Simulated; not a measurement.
## Geometry relaxation of ZrAu$_{2}$

System: ZrAu$_{2}$ (I4/mmm, 3 atoms in the cell).
Method: DFT, PBE, PAW with the program's default frozen-core files, scalar-relativistic, no spin polarisation.

The structure derives from a Materials Project entry. It belongs to a series of runs on one base structure; here: cell and atoms relaxed, PAW files. Figures and captions count atoms from 1; the log counts them from 0 in places.

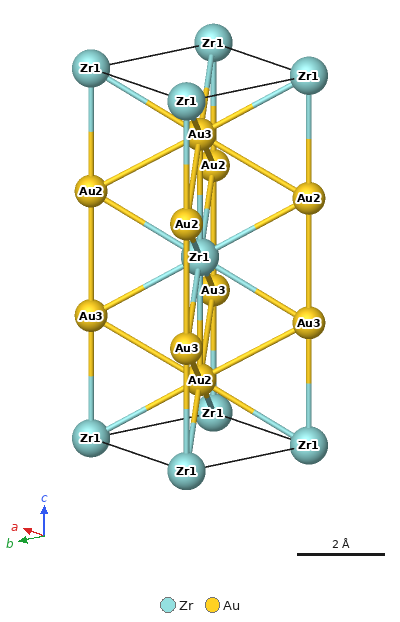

**Figure 1.** The starting structure (ball-and-stick view of the cell 2 times as large as that of the calculation, set on its symmetry axes, seen at an oblique angle; atoms are numbered from 1 in the order of the input). Near neighbours in the crystal (not all of them lie inside the picture): Zr has 10 Au at 2.93 Å; Au has 5 Au at 2.91 to 2.97 Å and 5 Zr at 2.93 Å.

### Input file
```yaml
crystal:
  lattice:
    - [-1.78522135, 1.78522135, 4.41547012]
    - [1.78522135, -1.78522135, 4.41547012]
    - [1.78522135, 1.78522135, -4.41547012]
  atoms:
    - { symbol: Zr, position: [0.0, 0.0, 0.0] }
    - { symbol: Au, position: [0.66831812, 0.66831812, 0.0] }
    - { symbol: Au, position: [0.33168188, 0.33168188, 0.0] }
kpoints:
  mp_grid: { grid: [14, 14, 14] }
scf:
  occupations: { method: fermi_dirac, width: 0.05 }
hamiltonian:
  xc: pbe
  pseudopotentials: { kind: paw }
output:
  forces: true
  stress: true
relax:
  f_tol: 0.005
  max_steps: 50
  cell: {}
```

Run as:
```bash
dft run input.yaml --threads 1 --pin off --max-ram 3072MiB --backend cpu --events-out ev --progress --plain --runs-dir out
```

### Output
```
basis.fft_grid_basis auto: the FFT boxes are laid along the combinations [[1, 0, 1], [0, 1, 1], [0, 0, 1]] of the cell's own vectors, 3.570, 3.570 and 5.086 Å long. The dense box has 24×24×36 points. Along the cell's own vectors, as sized, it would have 36×36×36, 2.25 times as many. Of the 16 symmetry operations that the crystal satisfies within crystal.symmetry.tolerance (time reversal apart; of a slab, those that keep its plane) the dense box along the cell's own vectors carries 16, and the one as laid loses 12 of those. basis.fft_grid_basis: typed keeps the cell's own vectors: state it where this run's energies or levels are differenced outside the engine with another run's, or held beside a run that keeps those vectors.
Engine: dft, x86_64-unknown-linux-gnu
Pseudopotentials: kind: paw
Pseudopotential: Zr, paw, valence charge 12, recommended cutoff 420 eV (normal), Zr.paw
Pseudopotential: Au, paw, valence charge 19, recommended cutoff 420 eV (normal), Au.paw
Functional definition: PBE
  parameter kappa = 0.804
  parameter beta = 0.06672455060314922
  exchange = pbe_x(kappa = kappa, mu = beta*pi^2/3)
  correlation = pbe_c(beta = beta)
Crystal: 3 atoms, lattice volume = 56.289 Å³
Basis set: ecut = 420 eV, 1079 PW (Γ), FFT grids on a1+a3, a2+a3, a3, exchange–correlation on 48×48×72 points (8 copies of the dense FFT grid, shifted against one another)
Bands: 30, of which v1, the nominal top of the filled ones, is band 25 counted from 1 (24 counted from 0)
Symmetry: 16 space group operations
Space group: I4/mmm (ITA 139), of the structure as read, at distance tolerance 3.8e-5 Å
k-points: 244 of 2744
Non-local potential: Zr, projectors of the file, l = 0: 3, l = 1: 2, l = 2: 2, l = 3: 2
Non-local potential: Au, projectors of the file, l = 0: 3, l = 1: 2, l = 2: 2, l = 3: 1
PAW form: soft (Blöchl's): semilocal exchange-correlation on the pseudo side does not see the compensation charge
PAW one-centre angular grid: Zr, 590 points (default); XC on 64 Gauss nodes
PAW one-centre angular grid: Au, 590 points (default); XC on 64 Gauss nodes
Initial density: superposition of atomic densities (neutral atoms: chi_scale 0, normalization atom), corrected by the library's trained network
Initial wavefunctions: pseudopotential atomic-orbital guess
Functional: x = pbe(κ = 0.804, μ = 0.2195149727645171), c = pbe(β = 0.06672455060314922)
SCF iter   1: F=—  HF=-30484.314712 eV  |F-HF|=—  |Δ(HF+E_count)|=         —  Δρ=6.73e-3  dr2=3.13e-2  ethr=1.77e-3  ⟨swp⟩=4.6  Hψ=24487  notcnv=0
preconditioner: auto → Kerker (q_TF=auto, 2.675 Å⁻¹)  [metal: Δε(μ)=0.003 eV  Ē_g=11.148 eV  σ=0.050 eV  W_gap=0.02  n_scr=14 (ndim 8)  ℏωp=28.0 eV  f_vac=0.000  D(μ)=1.71/eV (n_scr^D=10)]
SCF iter   2: F=—  HF=-30484.312332 eV  |F-HF|=—  |Δ(HF+E_count)|=   2.38e-3  Δρ=3.80e-3  dr2=1.10e-2  ethr=6.26e-5  ⟨swp⟩=1.0  Hψ=9275  notcnv=0
SCF iter   3: F=—  HF=-30484.310441 eV  |F-HF|=—  |Δ(HF+E_count)|=   1.89e-3  Δρ=7.33e-4  dr2=5.27e-4  ethr=2.20e-5  ⟨swp⟩=2.9  Hψ=11328  notcnv=0
SCF iter   4: F=—  HF=-30484.310360 eV  |F-HF|=—  |Δ(HF+E_count)|=   8.08e-5  Δρ=2.98e-4  dr2=5.12e-5  ethr=1.05e-6  ⟨swp⟩=2.4  Hψ=9915  notcnv=0
SCF iter   5: F=—  HF=-30484.310350 eV  |F-HF|=—  |Δ(HF+E_count)|=   1.07e-5  Δρ=6.49e-5  dr2=2.35e-6  ethr=1.02e-7  ⟨swp⟩=2.2  Hψ=10774  notcnv=0
SCF iter   6: F=—  HF=-30484.310350 eV  |F-HF|=—  |Δ(HF+E_count)|=   1.74e-7  Δρ=1.35e-5  dr2=1.03e-7  ethr=4.70e-9  ⟨swp⟩=2.0  Hψ=10357  notcnv=0
SCF iter   7: F=-30484.310350 eV  HF=-30484.310350 eV  |F-HF|=1.12e-9  |Δ(HF+E_count)|=   4.53e-9  Δρ=3.37e-6  dr2=6.96e-9  ethr=2.00e-10  ⟨swp⟩=4.0  Hψ=23431  notcnv=0
SCF 1 converged in 7 iterations: F = -30484.310350 eV  dr2 = 6.96e-9
  greatest PAW one-centre occupation: 1.000 electrons in one spin orbital (limit 2), on the Au atom at site 2 (counted from 0), in its partial waves of l = 0
relax step   1: F+E_penalty+E_count = -30484.31034985 eV  Δ(F+E_penalty+E_count) = +0.000e0 eV  max|allowed force component| = 2.150e-2 eV/Å  Δτ_max = 0.0000 Å  P = +2.403 GPa  Ω = 56.289 Å³  (7 SCF iters, dr2 threshold 1.00e-7 eV, accepted)
Crystal: 3 atoms, lattice volume = 59.419 Å³
Basis set: ecut = 420 eV, 1171 PW (Γ), FFT grids on a1+a3, a2+a3, a3, exchange–correlation on 48×48×72 points (8 copies of the dense FFT grid, shifted against one another)
Initial density: handed on by an earlier stage of this run
Initial wavefunctions: those handed on with the density
iter 1 solved again at ethr=5.20e-4 eV; its pass at ethr=3.10e-3 eV (dr2=2.60e-1 eV) is discarded
SCF iter   1: F=—  HF=-30484.333339 eV  |F-HF|=—  |Δ(HF+E_count)|=         —  Δρ=1.28e-2  dr2=2.62e-1  ethr=5.20e-4  ⟨swp⟩=1.0  Hψ=34401  notcnv=0
preconditioner: auto → Kerker (q_TF=auto, 2.651 Å⁻¹)  [metal: Δε(μ)=0.001 eV  Ē_g=6.735 eV  σ=0.050 eV  W_gap=0.01  n_scr=14 (ndim 8)  ℏωp=24.6 eV  f_vac=0.000  D(μ)=2.04/eV (n_scr^D=14)]
SCF iter   2: F=—  HF=-30484.287548 eV  |F-HF|=—  |Δ(HF+E_count)|=   4.58e-2  Δρ=4.51e-3  dr2=3.50e-2  ethr=5.20e-4  ⟨swp⟩=2.0  Hψ=8722  notcnv=0
SCF iter   3: F=—  HF=-30484.281307 eV  |F-HF|=—  |Δ(HF+E_count)|=   6.24e-3  Δρ=1.81e-3  dr2=3.12e-3  ethr=6.99e-5  ⟨swp⟩=1.4  Hψ=9355  notcnv=0
SCF iter   4: F=—  HF=-30484.280715 eV  |F-HF|=—  |Δ(HF+E_count)|=   5.92e-4  Δρ=3.58e-4  dr2=1.37e-4  ethr=6.24e-6  ⟨swp⟩=2.1  Hψ=11465  notcnv=0
SCF iter   5: F=—  HF=-30484.280682 eV  |F-HF|=—  |Δ(HF+E_count)|=   3.35e-5  Δρ=8.70e-5  dr2=7.24e-6  ethr=2.74e-7  ⟨swp⟩=2.8  Hψ=12581  notcnv=0
SCF iter   6: F=-30484.280681 eV  HF=-30484.280681 eV  |F-HF|=1.82e-8  |Δ(HF+E_count)|=   6.28e-7  Δρ=2.23e-5  dr2=2.30e-7  ethr=6.00e-10  ⟨swp⟩=3.1  Hψ=29578  notcnv=0
SCF 2 converged in 6 iterations: F = -30484.280681 eV  dr2 = 2.30e-7
relax step   2: F+E_penalty+E_count = -30484.28068121 eV  Δ(F+E_penalty+E_count) = +2.967e-2 eV  max|allowed force component| = 4.992e-2 eV/Å  Δτ_max = 0.0021 Å  P = -5.002 GPa  Ω = 59.419 Å³  energy of the carried Pulay correction = -9.591e-4 eV  (6 SCF iters, dr2 threshold 3.00e-7 eV, rejected (line search))
Crystal: 3 atoms, lattice volume = 57.287 Å³
Basis set: ecut = 420 eV, 1083 PW (Γ), FFT grids on a1+a3, a2+a3, a3, exchange–correlation on 48×48×72 points (8 copies of the dense FFT grid, shifted against one another)
iter 1 solved again at ethr=2.26e-4 eV; its pass at ethr=3.10e-3 eV (dr2=1.13e-1 eV) is discarded
SCF iter   1: F=—  HF=-30484.338728 eV  |F-HF|=—  |Δ(HF+E_count)|=         —  Δρ=8.61e-3  dr2=1.09e-1  ethr=2.26e-4  ⟨swp⟩=1.0  Hψ=33092  notcnv=0
preconditioner: auto → Kerker (q_TF=auto, 2.667 Å⁻¹)  [metal: Δε(μ)=0.010 eV  Ē_g=6.600 eV  σ=0.050 eV  W_gap=0.05  n_scr=14 (ndim 8)  ℏωp=25.0 eV  f_vac=0.000  D(μ)=1.79/eV (n_scr^D=10)]
SCF iter   2: F=—  HF=-30484.319562 eV  |F-HF|=—  |Δ(HF+E_count)|=   1.92e-2  Δρ=2.89e-3  dr2=1.28e-2  ethr=2.19e-4  ⟨swp⟩=2.0  Hψ=8747  notcnv=0
SCF iter   3: F=—  HF=-30484.317289 eV  |F-HF|=—  |Δ(HF+E_count)|=   2.27e-3  Δρ=1.21e-3  dr2=1.31e-3  ethr=2.57e-5  ⟨swp⟩=1.9  Hψ=8433  notcnv=0
SCF iter   4: F=—  HF=-30484.317049 eV  |F-HF|=—  |Δ(HF+E_count)|=   2.40e-4  Δρ=2.18e-4  dr2=4.22e-5  ethr=2.63e-6  ⟨swp⟩=2.0  Hψ=11128  notcnv=0
SCF iter   5: F=—  HF=-30484.317032 eV  |F-HF|=—  |Δ(HF+E_count)|=   1.71e-5  Δρ=6.00e-5  dr2=4.06e-6  ethr=8.45e-8  ⟨swp⟩=2.7  Hψ=12891  notcnv=0
SCF iter   6: F=—  HF=-30484.317035 eV  |F-HF|=—  |Δ(HF+E_count)|=   2.90e-6  Δρ=1.13e-5  dr2=6.74e-8  ethr=8.13e-9  ⟨swp⟩=2.0  Hψ=10321  notcnv=0
SCF iter   7: F=—  HF=-30484.317035 eV  |F-HF|=—  |Δ(HF+E_count)|=   1.39e-8  Δρ=3.99e-6  dr2=1.14e-8  ethr=1.35e-10  ⟨swp⟩=2.4  Hψ=12708  notcnv=0
SCF iter   8: F=—  HF=-30484.317035 eV  |F-HF|=—  |Δ(HF+E_count)|=  8.04e-10  Δρ=8.74e-7  dr2=4.54e-10  ethr=2.28e-11  ⟨swp⟩=2.0  Hψ=10344  notcnv=0
SCF iter   9: F=-30484.317035 eV  HF=-30484.317035 eV  |F-HF|=7.28e-12  |Δ(HF+E_count)|=  1.46e-11  Δρ=1.64e-7  dr2=1.80e-11  ethr=1.00e-12  ⟨swp⟩=6.0  Hψ=34409  notcnv=0
SCF 3 converged in 9 iterations: F = -30484.317035 eV  dr2 = 1.80e-11
relax step   3: F+E_penalty+E_count = -30484.31703489 eV  Δ(F+E_penalty+E_count) = -6.685e-3 eV  max|allowed force component| = 4.746e-3 eV/Å  Δτ_max = 0.0030 Å  P = -0.199 GPa  Ω = 57.287 Å³  energy of the carried Pulay correction = -3.116e-4 eV  (9 SCF iters, accepted)
Crystal: 3 atoms, lattice volume = 57.215 Å³
iter 1 solved again at ethr=2.12e-7 eV; its pass at ethr=3.10e-3 eV (dr2=1.06e-4 eV) is discarded
SCF iter   1: F=—  HF=-30484.317138 eV  |F-HF|=—  |Δ(HF+E_count)|=         —  Δρ=2.98e-4  dr2=1.23e-4  ethr=2.12e-7  ⟨swp⟩=2.2  Hψ=31411  notcnv=0
preconditioner: auto → Kerker (q_TF=auto, 2.668 Å⁻¹)  [metal: Δε(μ)=0.007 eV  Ē_g=6.751 eV  σ=0.050 eV  W_gap=0.04  n_scr=14 (ndim 8)  ℏωp=25.0 eV  f_vac=0.000  D(μ)=1.85/eV (n_scr^D=10)]
SCF iter   2: F=—  HF=-30484.317111 eV  |F-HF|=—  |Δ(HF+E_count)|=   2.69e-5  Δρ=1.01e-4  dr2=1.29e-5  ethr=2.12e-7  ⟨swp⟩=2.1  Hψ=8656  notcnv=0
SCF iter   3: F=—  HF=-30484.317108 eV  |F-HF|=—  |Δ(HF+E_count)|=   2.71e-6  Δρ=3.95e-5  dr2=1.28e-6  ethr=2.59e-8  ⟨swp⟩=1.9  Hψ=7833  notcnv=0
SCF iter   4: F=-30484.317108 eV  HF=-30484.317108 eV  |F-HF|=3.37e-8  |Δ(HF+E_count)|=   2.16e-7  Δρ=1.03e-5  dr2=6.16e-8  ethr=3.11e-10  ⟨swp⟩=4.8  Hψ=25652  notcnv=0
SCF 4 converged in 4 iterations: F = -30484.317108 eV  dr2 = 6.16e-8
relax step   4: F+E_penalty+E_count = -30484.31710816 eV  Δ(F+E_penalty+E_count) = -7.327e-5 eV  max|allowed force component| = 8.790e-4 eV/Å  Δτ_max = 0.0002 Å  P = -0.013 GPa  Ω = 57.215 Å³  energy of the carried Pulay correction = -2.894e-4 eV  (4 SCF iters, dr2 threshold 1.55e-7 eV, accepted)
Basis set: ecut = 420 eV, 1083 PW (Γ), FFT grids on a1+a3, a2+a3, a3, exchange–correlation on 50×50×72 points (8 copies of the dense FFT grid, shifted against one another)
Initial wavefunctions: pseudopotential atomic-orbital guess (no wavefunctions were taken with the density)
iter 1 solved again at ethr=8.05e-9 eV; its pass at ethr=3.10e-3 eV (dr2=4.03e-6 eV) is discarded
SCF iter   1: F=—  HF=-30484.317337 eV  |F-HF|=—  |Δ(HF+E_count)|=         —  Δρ=1.59e-4  dr2=4.42e-7  ethr=8.05e-9  ⟨swp⟩=3.7  Hψ=46860  notcnv=0
preconditioner: auto → Kerker (q_TF=auto, 2.668 Å⁻¹)  [metal: Δε(μ)=0.007 eV  Ē_g=6.756 eV  σ=0.050 eV  W_gap=0.04  n_scr=14 (ndim 8)  ℏωp=25.0 eV  f_vac=0.000  D(μ)=1.85/eV (n_scr^D=10)]
SCF iter   2: F=—  HF=-30484.317375 eV  |F-HF|=—  |Δ(HF+E_count)|=   3.85e-5  Δρ=8.12e-5  dr2=1.27e-7  ethr=8.84e-10  ⟨swp⟩=1.0  Hψ=7320  notcnv=0
SCF iter   3: F=—  HF=-30484.317388 eV  |F-HF|=—  |Δ(HF+E_count)|=   1.24e-5  Δρ=1.96e-6  dr2=4.09e-9  ethr=2.55e-10  ⟨swp⟩=2.2  Hψ=13471  notcnv=0
SCF iter   4: F=—  HF=-30484.317388 eV  |F-HF|=—  |Δ(HF+E_count)|=  2.51e-10  Δρ=8.33e-7  dr2=4.72e-10  ethr=8.17e-12  ⟨swp⟩=2.0  Hψ=8539  notcnv=0
SCF iter   5: F=-30484.317388 eV  HF=-30484.317388 eV  |F-HF|=7.28e-12  |Δ(HF+E_count)|=  3.64e-11  Δρ=2.05e-7  dr2=2.85e-11  ethr=1.00e-12  ⟨swp⟩=4.4  Hψ=37838  notcnv=0
SCF 5 converged in 5 iterations: F = -30484.317388 eV  dr2 = 2.85e-11
relax step   5: F+E_penalty+E_count = -30484.31738756 eV  Δ(F+E_penalty+E_count) = -2.794e-4 eV  max|allowed force component| = 9.890e-4 eV/Å  Δτ_max = 0.0000 Å  P = -0.015 GPa  Ω = 57.215 Å³  stress off target by 3.38e-2 GPa  SCF on the basis re-selected at this cell (its energy is not comparable with the rows above)  (5 SCF iters)
```

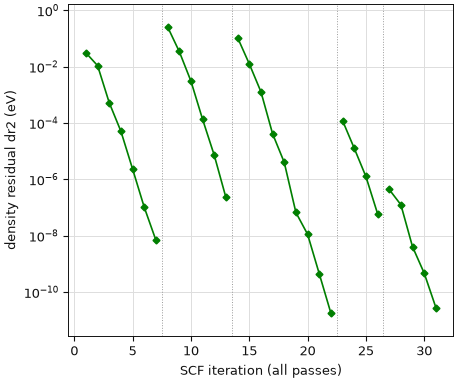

**Figure 2.** Convergence of the self-consistent field: density residual dr2 against the SCF iteration. The dotted lines part the SCF passes of the relaxation: geometry steps, rejected trials and re-solves on a re-selected basis. The 5 passes take 4 to 9 iterations each, 31 in all.

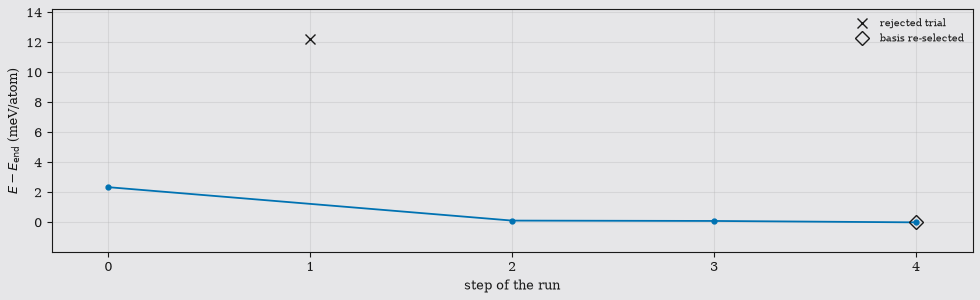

**Figure 3.** Progress of the relaxation, step by step (the first geometry is step 0 here and step 1 in the log).

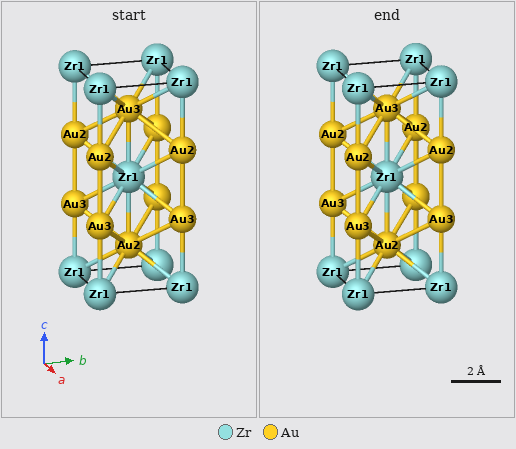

**Figure 4.** Before (left) and after (right) the relaxation, at one scale (ball-and-stick view of the cell 2 times as large as that of the calculation, set on its symmetry axes, seen slightly off an axis). No atom moves by more than 0.005 Å relative to the cell. The drawn cell changes as follows: a = b 3.570 → 3.596 Å (+0.7 %), c 8.831 → 8.851 Å (+0.2 %); the volume changes by +1.6 %. Among the contacts that change: Au2–Au3 2.908 → 2.928 Å, Zr1–Au2 2.930 → 2.945 Å. The space group stays I4/mmm (No. 139). The energy falls by 2.3 meV per atom in 3 geometry steps. The largest force component goes from 0.022 to 0.00099 eV/Å. The pressure goes from 2.40 to −0.01 GPa. The line search rejected the trial step at point 1 (counted from 0) and went back. A last SCF at the same geometry on a re-selected plane-wave basis shifts the energy by −0.1 meV per atom. (Atoms are counted from 1 in the order of the input.)

```
basis re-selected at this cell: Δ(F+E_penalty+E_count) = -2.794e-4 eV, ΔP = -0.002 GPa vs the last step (what re-selecting the basis moved, of the pressure what is left beyond the Pulay correction that the steps carried, after the strain that the cell walked since its last selection, with what the two solves' SCF thresholds leave and, on support functions, any second-order correction that the steps lacked; it is no measure of the basis error at this ecutwfc). The dense FFT grid was sized anew with the basis: this SCF ran on 25×25×36 points, the steps before it on 24×24×36, so part of this shift can come from that change (see relax.cell in the input reference). This SCF's stress stands 3.38e-2 GPa from its target on what of the cell is left free (relax.cell.stress_tol is 5.00e-2 GPa) and its largest allowed force component is 9.89e-4 eV/Å (relax.f_tol is 5.00e-3 eV/Å): within both
SCF converged after 5 iterations
Free energy (F): -30484.317388 eV
Harris-Foulkes:  -30484.317388 eV  (|F-HF|=7.28e-12)
Internal energy: -30484.302428 eV  (E = F + TS)
E sigma→0 (E₀):  -30484.309908 eV
Entropy (-TS):   -0.014960 eV (-4.987 meV/atom)
Fermi energy:    18.622276 eV
--- Per-component energies (eV) ---
  E_band       = -578.927883
  E_kinetic    = 1540.349482
  E_local      = -4521.241451  (includes V_loc(G=0)·N_el)
  E_nonlocal   = 221.635118
  E_hartree    = 1861.812236
  E_xc         = -619.542419
  E_vxc        = -743.889081  (∫ρ·V_xc dr)
  E_paw        = -22364.159227  (= ΣΔE_a)
  E_vpaw       = -799.409177  (= ΣTr[D̂ρ^β])
  E_aug_tail   = 0.002793  (compensation charges beyond the density's cutoff)
  E_ewald      = -6603.158961
  E_smearing   = -0.014960  (= −TS)
  E_closure    = 0.000000  (closes the sum)
  Σ components = -30484.317388   (vs F -30484.317388, Δ=0.00e0)
--- Forces (eV/Å), atoms counted from 1 ---
  atom   1  Zr     0.00000000     0.00000000     0.00000000
  atom   2  Au     0.00000000     0.00000000    -0.00098905
  atom   3  Au     0.00000000     0.00000000     0.00098905
  max |Σ_I F_I| component: 3.04e-18 eV/Å
--- Stress (GPa, compression-positive) ---
       -0.005128       0.000000      -0.000000
        0.000000      -0.005128       0.000000
        0.000000      -0.000000      -0.033841
  P = ⅓ Tr σ = -0.0147 GPa (-0.147 kbar)
--- Relaxed structure (4 steps of the walk, 3 accepted, 1 SCFs on fresh bases) ---
  F+E_penalty+E_count = -30484.31738756 eV   max|allowed force component| = 9.890e-4 eV/Å   (the final SCF, on the basis selected at the relaxed cell)
  cell:  # Å, volume = 57.2152 Å³
    - [-1.7977694755163112, 1.7977694755163112, 4.425713919145569]
    - [1.7977694755163112, -1.7977694755163112, 4.425713919145569]
    - [1.7977694755163112, 1.7977694755163112, -4.425713919145569]
  atoms:
    - { symbol: Zr, position: [-2.046218830271664e-21, -2.0462188302716536e-21, 4.284370624040738e-36] }
    - { symbol: Au, position: [0.6679470468789735, 0.6679470468789735, -2.2036980599991453e-35] }
    - { symbol: Au, position: [0.3320529531210263, 0.3320529531210263, -6.354201824734703e-36] }
```

### Trajectory as extended XYZ (Å, eV, eV/Å), 5 frames, from step=1 to step=5
```
3
Lattice="-1.7852 1.7852 4.4155 1.7852 -1.7852 4.4155 1.7852 1.7852 -4.4155" Properties=species:S:1:pos:R:3:forces:R:3 step=1 energy=-30484.31035 pressure_GPa=2.40
Zr    0.0000    0.0000    0.0000    0.0000   0.0000   0.0000
Au    0.0000    0.0000    5.9019    0.0000   0.0000  -0.0215
Au    0.0000    0.0000    2.9291    0.0000   0.0000   0.0215
3
Lattice="-1.8225 1.8225 4.4723 1.8225 -1.8225 4.4723 1.8225 1.8225 -4.4723" Properties=species:S:1:pos:R:3:forces:R:3 step=2 energy=-30484.28068 pressure_GPa=-5.00 accepted=F
Zr    0.0000    0.0000    0.0000    0.0000   0.0000   0.0000
Au    0.0000    0.0000    5.9757    0.0000   0.0000  -0.0499
Au    0.0000    0.0000    2.9688    0.0000   0.0000   0.0499
3
Lattice="-1.7984 1.7984 4.4281 1.7984 -1.7984 4.4281 1.7984 1.7984 -4.4281" Properties=species:S:1:pos:R:3:forces:R:3 step=3 energy=-30484.31704 pressure_GPa=-0.20
Zr    0.0000    0.0000    0.0000    0.0000   0.0000   0.0000
Au    0.0000    0.0000    5.9157    0.0000   0.0000  -0.0047
Au    0.0000    0.0000    2.9405    0.0000   0.0000   0.0047
3
Lattice="-1.7978 1.7978 4.4257 1.7978 -1.7978 4.4257 1.7978 1.7978 -4.4257" Properties=species:S:1:pos:R:3:forces:R:3 step=4 energy=-30484.31711 pressure_GPa=-0.01
Zr    0.0000    0.0000    0.0000    0.0000   0.0000   0.0000
Au    0.0000    0.0000    5.9123    0.0000   0.0000  -0.0009
Au    0.0000    0.0000    2.9391    0.0000   0.0000   0.0009
3
Lattice="-1.7978 1.7978 4.4257 1.7978 -1.7978 4.4257 1.7978 1.7978 -4.4257" Properties=species:S:1:pos:R:3:forces:R:3 step=5 energy=-30484.31739 pressure_GPa=-0.01
Zr    0.0000    0.0000    0.0000    0.0000   0.0000   0.0000
Au    0.0000    0.0000    5.9123    0.0000   0.0000  -0.0010
Au    0.0000    0.0000    2.9391    0.0000   0.0000   0.0010
```

### Summary

- outcome: converged
- space group (tolerance 0.01 Å): I4/mmm (139)
- electrons treated: 50
- free energy: −30484.3174 eV
- Fermi energy: 18.622 eV
- pressure: −0.01 GPa
- final volume: 57.22 Å³
- largest force (length of the vector) at the end: 0.001 eV/Å
- final cell: a = 5.104 Å, b = 5.104 Å, c = 5.104 Å, α = 138.75°, β = 138.75°, γ = 59.75°
- hardware: 1 thread of Intel Xeon @ 3.00GHz (Skylake/Cascade Lake), 12 GiB of memory available, shared host
- wall time: 71 s
- peak memory: 0.61 GiB

### Remarks

Spin–orbit coupling is left out, which matters for Au.
